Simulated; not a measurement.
TiS, space group P6_3/mmc (No. 194), a = 3.300 Å, b = 3.300 Å, c = 6.440 Å, α = 90.00°, β = 90.00°, γ = 120.00°

```
site  Wyckoff       x       y       z
  Ti       2a  0.0000  0.0000  0.0000
   S       2c  0.3333  0.6667  0.2500
```

The structure is the input geometry of an electronic-structure calculation and need not be at equilibrium.

Question: Describe the coordination of Ti.

Answer: TiS6: a slightly distorted octahedron (coordination number 6, S = 0.74; next best trigonal prism, S = 14.9). Bonds: 6 × Ti–S 2.49 Å. The next neighbour, not counted, lies at 3.22 Å.

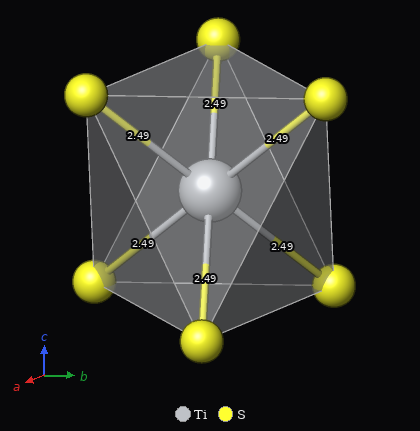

The polyhedron about Ti. The shape measure S (0 to 100) is the computed least-squares distance from an ideal polyhedron; S = 0 means ideal.

Timing: the run behind this (4 atoms in its input) needed 3 s (wall time) on 2 threads (processor not recorded). The program was a development build.
